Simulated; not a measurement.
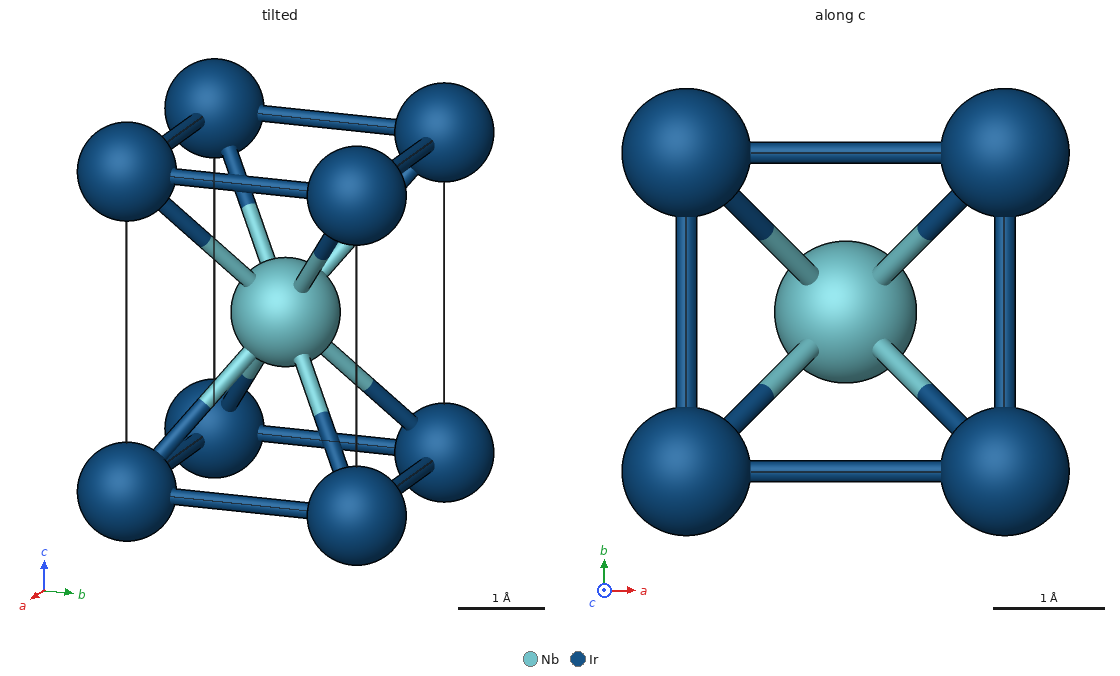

Ball-and-stick representation of a periodic structure, projected slightly off an axis and along the c axis. The conventional unit cell is drawn as a box. Cell: a = 2.87 Å, b = 2.87 Å, c = 3.89 Å, α = 90.00°, β = 90.00°, γ = 90.00°.

Source of the structure: a structure as deposited in the Crystallography Open Database. Earlier steps of the study may have refined or changed the cell and positions. The program was used for an electronic-structure calculation on it.

Q: What structure is drawn here?

A: The structure is one of NbIr. Space group: P4/mmm (No. 123). Lattice: primitive tetragonal. It belongs to the family called CuAu (L1₀) type. Atoms per cell: 2 (1 Nb, 1 Ir). The neighbours of Nb are eight Ir and four Nb in a cuboctahedral arrangement (about 2.8 Å to Ir, 2.9 Å to Nb). Each Ir atom is coordinated by eight Nb and four Ir in a cuboctahedral arrangement (about 2.8 Å to Nb, 2.9 Å to Ir). The bonds build a three-dimensional framework.

The calculation used an electronic-structure code, DFT PBE, scalar-relativistic, plane waves, PAW, with a cutoff energy of 420 eV, a 14×14×12 grid in reciprocal space, Gaussian smearing of 0.1 eV, no spin polarisation.

Q: Does it come out as a metal, or with a gap?

A: A metal: bands cross the Fermi level.

Q: What does a Bader analysis give?

A: Nb +1.13 e; Ir -1.13 e.

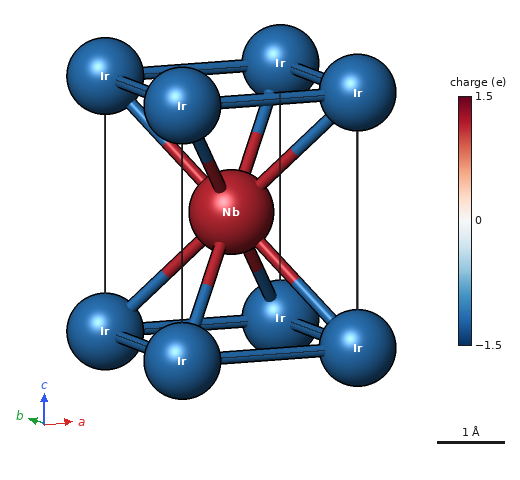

The atoms coloured by those charges. The run's cell of 2 atoms is drawn.

Q: Is this the optimised geometry for these settings?

A: Yes. All forces vanish to within 0.01 eV/Å. The pressure is 0.0 GPa, close to zero.

The PBE single point behind this (2 atoms in its input) took 33 s of wall time on one thread of Arm Neoverse V1. Launch command: `dft run input.yaml --threads 1 --pin off --max-ram 2560MiB --backend cpu --events-out ev --progress --plain --runs-dir out`. The host was shared with other jobs. The program was a development build.
